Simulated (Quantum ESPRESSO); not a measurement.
# TiMo: relaxation of cell and atoms

- system: TiMo (2 atoms in the cell)
- method: Kohn-Sham DFT of a periodic cell, PBEsol, GBRV 1.5 PBEsol, no spin polarisation (Quantum ESPRESSO 7.5)

The structure derives from a Materials Project entry.

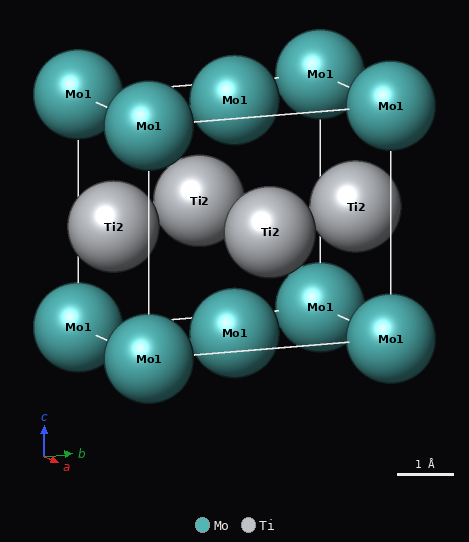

*The input geometry (spheres-only view of the cell 2 times as large as that of the calculation, set on its symmetry axes, seen slightly off an axis; atoms are numbered from 1 in the order of the input). An atom can appear more than once, as a periodic image.*

Results in brief:

```csv
quantity,value
outcome,converged
space group (tolerance 0.01 Å),Cmmm (65)
electrons treated,26
free energy,−3517.0746 eV
gap on the k-point mesh,none (metallic)
pressure,−0.04 GPa
final volume,30.76 Å³
largest force (length of the vector) at the end,under 0.001 eV/Å
final cell,"a = 2.791 Å, b = 2.791 Å, c = 4.239 Å, α = 90.00°, β = 90.00°, γ = 111.29°"
hardware,"2 threads of Arm Neoverse V2, 24 GiB of memory available, shared host"
wall time,2.9 min (CPU time 5.8 min)
peak memory,0.26 GiB
```

Remarks:

Notes on the run: negative rho.

Input:
```
&CONTROL
  calculation = 'vc-relax'
  prefix = 'pwscf'
  outdir = './tmp'
  pseudo_dir = './pseudo'
  tprnfor = .true.
  tstress = .true.
  disk_io = 'low'
  nstep = 40
  forc_conv_thr = 0.0004
  etot_conv_thr = 1d-05
/
&SYSTEM
  ibrav = 0
  nat = 2
  ntyp = 2
  ecutwfc = 52
  ecutrho = 414
  nbnd = 20
  occupations = 'smearing'
  smearing = 'fd'
  degauss = 0.00367493
/
&ELECTRONS
  conv_thr = 4d-10
  electron_maxstep = 120
  mixing_beta = 0.5
/
&IONS
  ion_dynamics = 'bfgs'
/
&CELL
  cell_dynamics = 'bfgs'
  press = 0
  press_conv_thr = 0.3
/
ATOMIC_SPECIES
Mo    95.9500 mo_pbesol_v1.uspp.F.UPF
Ti    47.8670 ti_pbesol_v1.4.uspp.F.UPF
CELL_PARAMETERS bohr
   3.0114146399   -4.4605527150    0.0000000000
   3.0114146399    4.4605527150    0.0000000000
   0.0000000000    0.0000000000    8.0326994735
ATOMIC_POSITIONS bohr
Mo     0.0000000000    0.0000000000    0.0000000000
Ti     3.0114146399    0.0000000000    4.0163497367
K_POINTS automatic
10 10 6 0 0 0
```

Command:
```bash
OMP_NUM_THREADS=1 mpirun -n 2 pw.x -nk 2 -in pw.in > pw.out
```

What the program printed:
```
This program is part of the open-source Quantum ESPRESSO suite
     for quantum simulation of materials; please cite
         "P. Giannozzi et al., J. Phys.:Condens. Matter 21 395502 (2009);
         "P. Giannozzi et al., J. Phys.:Condens. Matter 29 465901 (2017);
         "P. Giannozzi et al., J. Chem. Phys. 152 154105 (2020);
          URL
     in publications or presentations arising from this work. More details at

     Message from routine setup:
     using ibrav=0 with symmetry is DISCOURAGED, use correct ibrav instead

     K-points division:     npool     =       2
     Subspace diagonalization in iterative solution of the eigenvalue problem:
     a serial algorithm will be used

     G-vector sticks info
     --------------------
     sticks:   dense  smooth     PW     G-vecs:    dense   smooth      PW
     Sum         887     449    145                30759    10929    2089

     Using Slab Decomposition

     bravais-lattice index     =            0
     lattice parameter (alat)  =       5.3819  a.u.
     unit-cell volume          =     215.7997 (a.u.)^3
     number of atoms/cell      =            2
     number of atomic types    =            2
     number of electrons       =        26.00
     number of Kohn-Sham states=           20
     kinetic-energy cutoff     =      52.0000  Ry
     charge density cutoff     =     414.0000  Ry
     scf convergence threshold =      4.0E-10
     mixing beta               =       0.5000
     number of iterations used =            8  plain     mixing
     energy convergence thresh.=      1.0E-05
     force convergence thresh. =      4.0E-04
     press convergence thresh. =      3.0E-01
     Exchange-correlation= SLA  PW   PSX  PSC
                           (   1   4  10   8   0   0   0)
     nstep                     =           40

     celldm(1)=   5.381928  celldm(2)=   0.000000  celldm(3)=   0.000000
     celldm(4)=   0.000000  celldm(5)=   0.000000  celldm(6)=   0.000000

     crystal axes: (cart. coord. in units of alat)
               a(1) = (   0.559542  -0.828802   0.000000 )
               a(2) = (   0.559542   0.828802   0.000000 )
               a(3) = (   0.000000   0.000000   1.492532 )

     reciprocal axes: (cart. coord. in units 2 pi/alat)
               b(1) = (  0.893588 -0.603280  0.000000 )
               b(2) = (  0.893588  0.603280 -0.000000 )
               b(3) = ( -0.000000  0.000000  0.670002 )

     PseudoPot. # 1 for Mo read from file:
     mo_pbesol_v1.uspp.F.UPF
     Pseudo is Ultrasoft + core correction, Zval = 14.0
     Generated by new atomic code, or converted to UPF format
     Using radial grid of  889 points,  6 beta functions with:
                l(1) =   0
                l(2) =   0
                l(3) =   1
                l(4) =   1
                l(5) =   2
                l(6) =   2
     Q(r) pseudized with  6 coefficients,  rinner =    1.000   1.000   1.000
                                                       1.000   1.000

     PseudoPot. # 2 for Ti read from file:
     ti_pbesol_v1.4.uspp.F.UPF
     Pseudo is Ultrasoft + core correction, Zval = 12.0
     Generated by new atomic code, or converted to UPF format
     Using radial grid of  851 points,  6 beta functions with:
                l(1) =   0
                l(2) =   0
                l(3) =   1
                l(4) =   1
                l(5) =   2
                l(6) =   2
     Q(r) pseudized with  6 coefficients,  rinner =    1.000   1.000   1.000
                                                       1.000   1.000

     atomic species   valence    mass     pseudopotential
     Mo               14.00    95.95000     Mo( 1.00)
     Ti               12.00    47.86700     Ti( 1.00)

      8 Sym. Ops., with inversion, found

   Cartesian axes

     site n.     atom                  positions (alat units)
         1        Mo     tau(   1) = (   0.0000000   0.0000000   0.0000000  )
         2        Ti     tau(   2) = (   0.5595420   0.0000000   0.7462660  )

     number of k points=   124  Fermi-Dirac smearing, width (Ry)=  0.0037

     Number of k-points >= 100: set verbosity='high' to print them.

     Dense  grid:    30759 G-vectors     FFT dimensions: (  36,  36,  54)

     Smooth grid:    10929 G-vectors     FFT dimensions: (  25,  25,  40)

     Check: negative core charge=   -0.000003

     Initial potential from superposition of free atoms

     starting charge      24.9990, renormalised to      26.0000

     negative rho (up, down):  6.494E-04 0.000E+00
     Starting wfcs are   23 randomized atomic wfcs

     Self-consistent Calculation

     iteration #  1     ecut=    52.00 Ry     beta= 0.50
     Davidson diagonalization with overlap
     ethr =  1.00E-02,  avg # of iterations =  2.7

     negative rho (up, down):  4.826E-04 0.000E+00

     total energy              =    -256.30694558 Ry
     estimated scf accuracy    <       3.75824695 Ry

     iteration #  2     ecut=    52.00 Ry     beta= 0.50
     Davidson diagonalization with overlap
     ethr =  1.00E-02,  avg # of iterations =  2.9

     negative rho (up, down):  4.477E-04 0.000E+00

     total energy              =    -257.71968300 Ry
     estimated scf accuracy    <      13.76112248 Ry

     iteration #  3     ecut=    52.00 Ry     beta= 0.50
     Davidson diagonalization with overlap
     ethr =  1.00E-02,  avg # of iterations =  2.2

     negative rho (up, down):  4.469E-04 0.000E+00

     total energy              =    -258.69392254 Ry
     estimated scf accuracy    <       1.42324888 Ry

     iteration #  4     ecut=    52.00 Ry     beta= 0.50
     Davidson diagonalization with overlap
     ethr =  5.47E-03,  avg # of iterations =  1.1

     negative rho (up, down):  4.389E-04 0.000E+00

     total energy              =    -258.72446110 Ry
     estimated scf accuracy    <       1.38392512 Ry

     iteration #  5     ecut=    52.00 Ry     beta= 0.50
     Davidson diagonalization with overlap
     ethr =  5.32E-03,  avg # of iterations =  1.0

     negative rho (up, down):  5.672E-04 0.000E+00

     total energy              =    -258.43974788 Ry
     estimated scf accuracy    <       1.54013090 Ry

     iteration #  6     ecut=    52.00 Ry     beta= 0.50
     Davidson diagonalization with overlap
     ethr =  5.32E-03,  avg # of iterations =  1.3

     negative rho (up, down):  6.423E-04 0.000E+00

     total energy              =    -258.48399267 Ry
     estimated scf accuracy    <       0.16010206 Ry

     iteration #  7     ecut=    52.00 Ry     beta= 0.50
     Davidson diagonalization with overlap
     ethr =  6.16E-04,  avg # of iterations =  2.9

     negative rho (up, down):  5.282E-04 0.000E+00

     total energy              =    -258.43988861 Ry
     estimated scf accuracy    <       1.69438141 Ry

     iteration #  8     ecut=    52.00 Ry     beta= 0.50
     Davidson diagonalization with overlap
     ethr =  6.16E-04,  avg # of iterations =  1.9

     negative rho (up, down):  4.988E-04 0.000E+00

     total energy              =    -258.50767107 Ry
     estimated scf accuracy    <       0.12612432 Ry

     iteration #  9     ecut=    52.00 Ry     beta= 0.50
     Davidson diagonalization with overlap
     ethr =  4.85E-04,  avg # of iterations =  1.0

     negative rho (up, down):  5.413E-04 0.000E+00

     total energy              =    -258.51005290 Ry
     estimated scf accuracy    <       0.04513605 Ry

     iteration # 10     ecut=    52.00 Ry     beta= 0.50
     Davidson diagonalization with overlap
     ethr =  1.74E-04,  avg # of iterations =  1.7

     negative rho (up, down):  5.289E-04 0.000E+00

     total energy              =    -258.51039207 Ry
     estimated scf accuracy    <       0.18447458 Ry

[... 61 further cycles ...]
     iteration #  9     ecut=    52.00 Ry     beta= 0.50
     Davidson diagonalization with overlap
     ethr =  7.65E-05,  avg # of iterations =  1.1

     negative rho (up, down):  4.883E-04 0.000E+00

     total energy              =    -258.50015752 Ry
     estimated scf accuracy    <       0.00052462 Ry

     iteration # 10     ecut=    52.00 Ry     beta= 0.50
     Davidson diagonalization with overlap
     ethr =  2.02E-06,  avg # of iterations =  2.4

     negative rho (up, down):  4.811E-04 0.000E+00

     total energy              =    -258.50003465 Ry
     estimated scf accuracy    <       0.00296185 Ry

     iteration # 11     ecut=    52.00 Ry     beta= 0.50
     Davidson diagonalization with overlap
     ethr =  2.02E-06,  avg # of iterations =  1.8

     negative rho (up, down):  4.798E-04 0.000E+00

     total energy              =    -258.50020618 Ry
     estimated scf accuracy    <       0.00006150 Ry

     iteration # 12     ecut=    52.00 Ry     beta= 0.50
     Davidson diagonalization with overlap
     ethr =  2.37E-07,  avg # of iterations =  2.0

     negative rho (up, down):  4.804E-04 0.000E+00

     total energy              =    -258.50021465 Ry
     estimated scf accuracy    <       0.00001053 Ry

     iteration # 13     ecut=    52.00 Ry     beta= 0.50
     Davidson diagonalization with overlap
     ethr =  4.05E-08,  avg # of iterations =  1.7

     negative rho (up, down):  4.801E-04 0.000E+00

     total energy              =    -258.50021638 Ry
     estimated scf accuracy    <       0.00000371 Ry

     iteration # 14     ecut=    52.00 Ry     beta= 0.50
     Davidson diagonalization with overlap
     ethr =  1.43E-08,  avg # of iterations =  1.1

     negative rho (up, down):  4.801E-04 0.000E+00

     total energy              =    -258.50021678 Ry
     estimated scf accuracy    <       0.00000001 Ry

     iteration # 15     ecut=    52.00 Ry     beta= 0.50
     Davidson diagonalization with overlap
     ethr =  4.69E-11,  avg # of iterations =  3.5

     negative rho (up, down):  4.801E-04 0.000E+00

     total energy              =    -258.50021679 Ry
     estimated scf accuracy    <          1.2E-09 Ry

     iteration # 16     ecut=    52.00 Ry     beta= 0.50
     Davidson diagonalization with overlap
     ethr =  4.67E-12,  avg # of iterations =  2.1

     negative rho (up, down):  4.801E-04 0.000E+00

     total energy              =    -258.50021679 Ry
     estimated scf accuracy    <          9.9E-11 Ry

     iteration # 17     ecut=    52.00 Ry     beta= 0.50
     Davidson diagonalization with overlap
     ethr =  3.81E-13,  avg # of iterations =  2.1

     negative rho (up, down):  4.801E-04 0.000E+00

     total energy              =    -258.50021679 Ry
     estimated scf accuracy    <          4.3E-11 Ry

     iteration # 18     ecut=    52.00 Ry     beta= 0.50
     Davidson diagonalization with overlap
     ethr =  1.66E-13,  avg # of iterations =  1.1

     negative rho (up, down):  4.801E-04 0.000E+00

     End of self-consistent calculation

     Number of k-points >= 100: set verbosity='high' to print the bands.

     the Fermi energy is    17.9999 ev

!    total energy              =    -258.50021679 Ry
     estimated scf accuracy    <          5.0E-13 Ry
     smearing contrib. (-TS)   =      -0.00127837 Ry
     internal energy E=F+TS    =    -258.49893842 Ry

     The total energy is F=E-TS. E is the sum of the following terms:
     one-electron contribution =     -53.52869853 Ry
     hartree contribution      =      40.40560239 Ry
     xc contribution           =     -37.21601437 Ry
     ewald contribution        =    -208.15982791 Ry

     convergence has been achieved in  18 iterations

     negative rho (up, down):  4.801E-04 0.000E+00

     Forces acting on atoms (cartesian axes, Ry/au):

     atom    1 type  1   force =     0.00000000    0.00000000    0.00000000
     atom    2 type  2   force =     0.00000000    0.00000000    0.00000000

     Total force =     0.000000     Total SCF correction =     0.000000

     Computing stress (Cartesian axis) and pressure

     negative rho (up, down):  4.801E-04 0.000E+00
          total   stress  (Ry/bohr**3)                   (kbar)     P=       -0.35
  -0.00000276  -0.00000000   0.00000000           -0.41       -0.00        0.00
  -0.00000000  -0.00000298   0.00000000           -0.00       -0.44        0.00
   0.00000000   0.00000000  -0.00000141            0.00        0.00       -0.21

=------------------------------------------------------------------------------=
   JOB DONE.
=------------------------------------------------------------------------------=
```

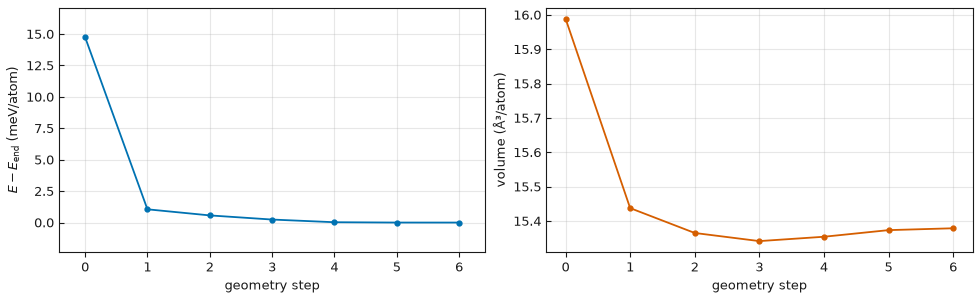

*Progress of the relaxation, step by step (steps are counted from 0).*

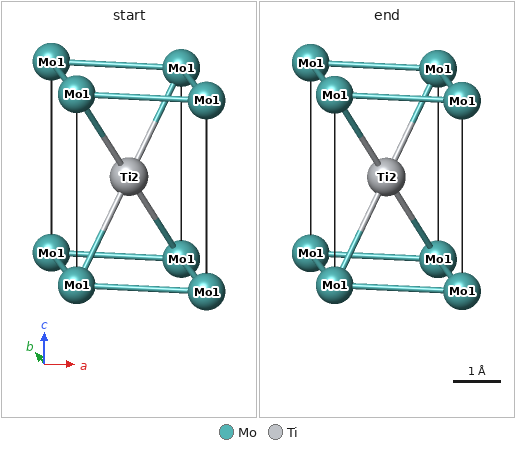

*Before (left) and after (right) the relaxation, at one scale (ball-and-stick view of the cell of the calculation, seen slightly off an axis).*

No atom moves by more than 0.005 Å relative to the cell. The drawn cell changes as follows: a = b 2.848 → 2.791 Å (−2.0 %), c 4.251 → 4.239 Å (−0.3 %), γ 112.0° → 111.3°; the volume changes by −3.8 %. Among the contacts that change: Ti2–Ti2 2.848 → 2.791 Å, Mo1–Mo1 2.848 → 2.791 Å, Mo1–Ti2 2.656 → 2.641 Å. The space group stays Cmmm (No. 65). Over 6 geometry steps the energy falls by 14.8 meV per atom. All forces vanish by symmetry, so only the cell relaxes. (Atoms are counted from 1 in the order of the input.)

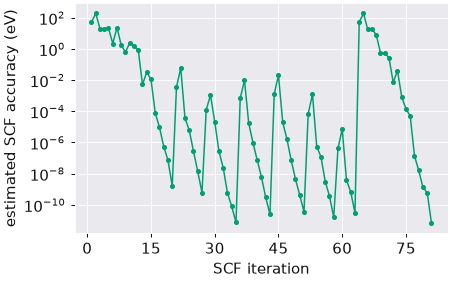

*Convergence of the self-consistent field: estimated SCF accuracy against the iteration.*

The field takes 81 iterations in all.
